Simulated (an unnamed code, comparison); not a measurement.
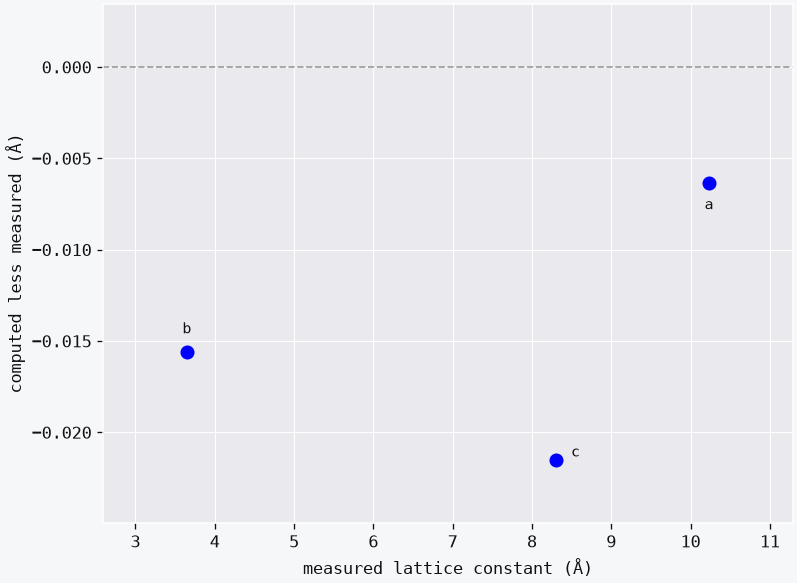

How it was computed, with the unnamed code: density functional and related methods for the ideal system with static nuclei, beside a published experiment.

method PBEsol; wave cutoff 420 eV; k mesh 10x10x6.

**Figure.** Comparison of calculated and measured values of the lattice constant for TaSb₂ (monoclinic NbSb2 type), space group C2/m (No. 12). The deviations are plotted against the measured values.

The measurement: single-crystal X-ray diffraction; bulk crystal.

The mean deviation, computed less measured, is −0.01 Å and the mean absolute deviation 0.01 Å; every computed value is too low. The largest miss is that of c: 8.28 computed against 8.30 Å measured. The values, computed (measured): a 10.23 (10.23); b 3.63 (3.65); c 8.28 (8.30).

Notes kept with the whole set of runs made for this paper; some concern runs or levels that aren't shown here:
- Cells, moduli and phonons were computed without spin-orbit coupling.
- Plain PBE (with or without D3, U or spin-orbit coupling) is not among the levels shown.
- r2SCAN is not among the levels shown.

Run times: 4 of the runs behind this (unnamed code; inputs of 6 atoms) needed 4.9 s to 4.8 min of wall time each, on 4 threads of Arm Neoverse V1 or Intel Xeon at 2.5 GHz (Skylake/Cascade Lake). The hosts were shared with other jobs. The unnamed code was a development build.
